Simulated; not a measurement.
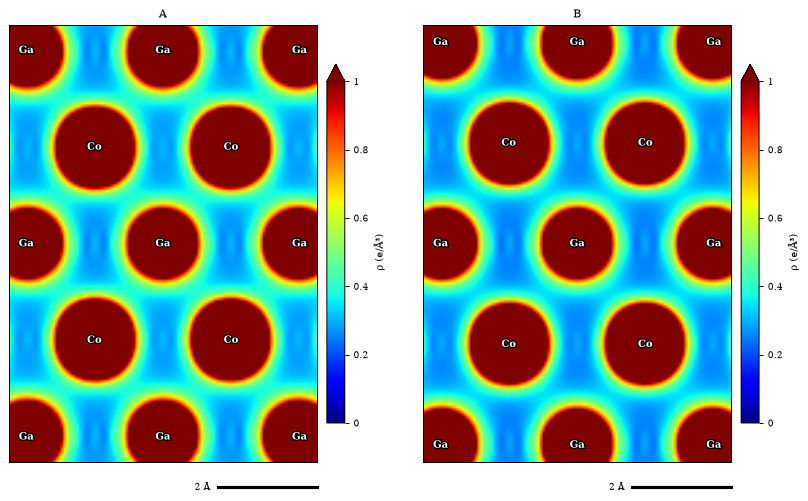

GaCo. The valence pseudo-density of two cells that differ in size and shape, on the (011̄) plane of each (indices in the axes of the calculation cell), at one length scale and on one colour scale: B has 11.5 Å³ an atom and A 10.6.

Computed without spin polarisation.

Computed with an electronic-structure code, DFT PBEsol, scalar-relativistic, plane waves, PAW.

In a PAW calculation such maps are meaningful between the atoms, not at the nuclei.

The larger cell:

```
CELL_PARAMETERS angstrom
2.76778 0.00000 0.00000
0.00000 2.76778 0.00000
0.00000 0.00000 2.99842
ATOMIC_POSITIONS crystal
Ga 0.50000 0.50000 0.50000
Co 0.00000 0.00000 0.00000
```

The smaller cell: a = 2.768 Å, b = 2.768 Å, c = 2.768 Å, α = 90.00°, β = 90.00°, γ = 90.00°.

Question: What changes from the larger cell to the smaller?

Answer: From the larger cell to the smaller, the shortest Ga–Co contact goes from 2.47 to 2.40 Å, and the density at its midpoint from 0.35 to 0.39 e/Å³; the pressure goes from −0.2 to 19 GPa.

Cost: of two timed runs behind this (PBEsol single point; inputs of 2 atoms), the shorter took 5.3 s of wall time and the longer 13 s, on one thread of Arm Neoverse V1. The hosts were shared, so the times are rough. The program was a development build.
